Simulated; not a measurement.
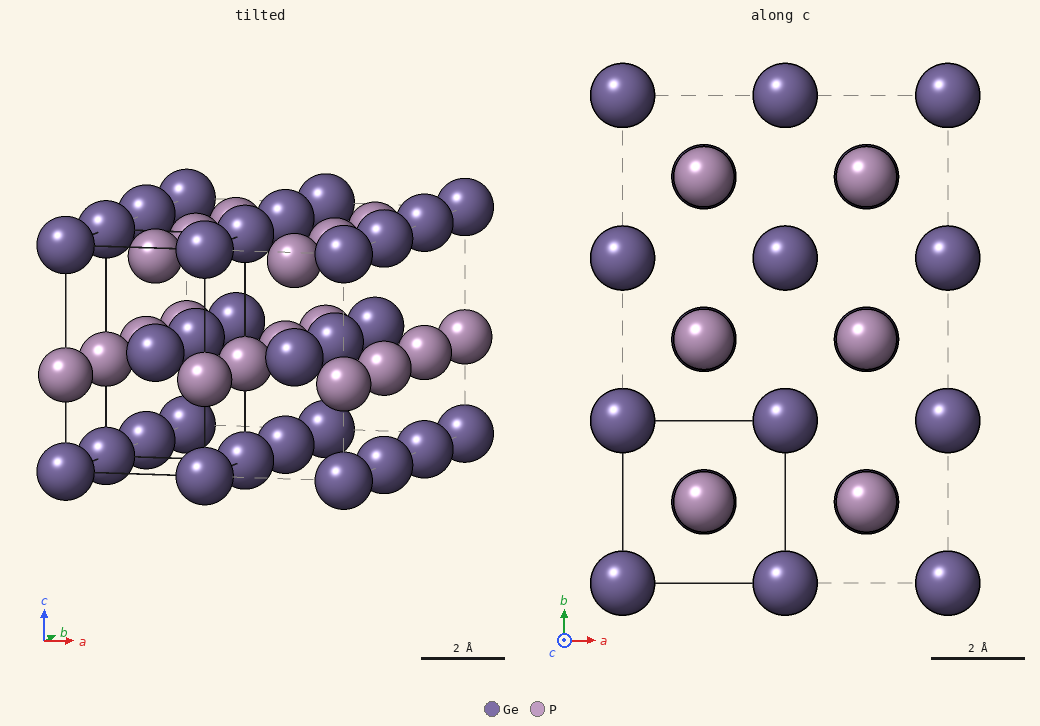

This spheres-only model is shown slightly off an axis and along the c axis. The structure is repeated 2×3×1 times; solid lines mark one conventional unit cell. Cell: a = 3.520 Å, b = 3.520 Å, c = 5.544 Å, α = 90.00°, β = 90.00°, γ = 90.00°.

- Chemical formula GeP.
- It belongs to space group I4mm (No. 107) and has a body-centred tetragonal lattice.
- The cell comprises 2 formula units: 2 Ge, 2 P.
- Ge is linked to five P in a distorted square pyramidal arrangement at about 2.4 to 2.5 Å. P bonds to five Ge in a distorted square pyramidal arrangement at about 2.4 to 2.5 Å.

Starting structure: a structure as deposited in the Crystallography Open Database. The cell was then strained or its atoms displaced on purpose. An electronic-structure calculation with the program was run on it.

At this level of theory the cell isn't at rest (compressed, at 5 GPa), so its distances can differ from those at equilibrium, the more so the softer the solid.

Timing: the run behind this (2 atoms in its input) needed 38 s of wall time on one thread (processor not recorded). The program was a development build.
